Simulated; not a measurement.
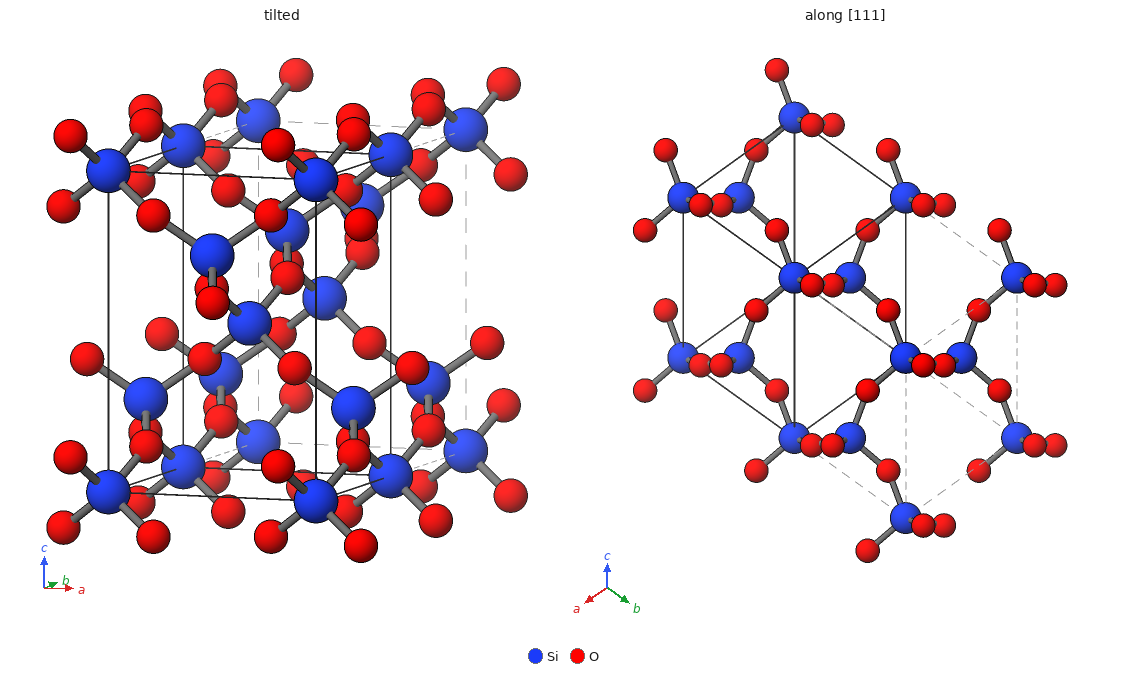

Structure drawing (ball-and-stick), viewed slightly off an axis and along [111]. The structure is repeated 1×2×1 times; solid lines mark one conventional unit cell. A few atoms beyond the faces are included. Cell: a = 5.026 Å, b = 5.026 Å, c = 7.372 Å, α = 90.00°, β = 90.00°, γ = 90.00°.

- Formula: SiO2.
- The atoms follow space group I-42d (No. 122); the Bravais lattice is body-centred tetragonal.
- The cell comprises 4 formula units: 4 Si, 8 O.
- About every Si there are four O in a tetrahedral arrangement at about 1.6 Å. About every O there are two Si in a bent arrangement at about 1.6 Å.
- The bonds build a three-dimensional framework.

Its origin is a structure listed in the Materials Project. Atoms and cell were optimised with DFT PBE, scalar-relativistic, plane waves, PAW.

The PBE cell relaxation behind this (6 atoms in its input) took 7 s of wall time on 8 threads of Arm Neoverse V2, with a peak memory of 0.44 GiB. The host was shared, and the program was a development build.
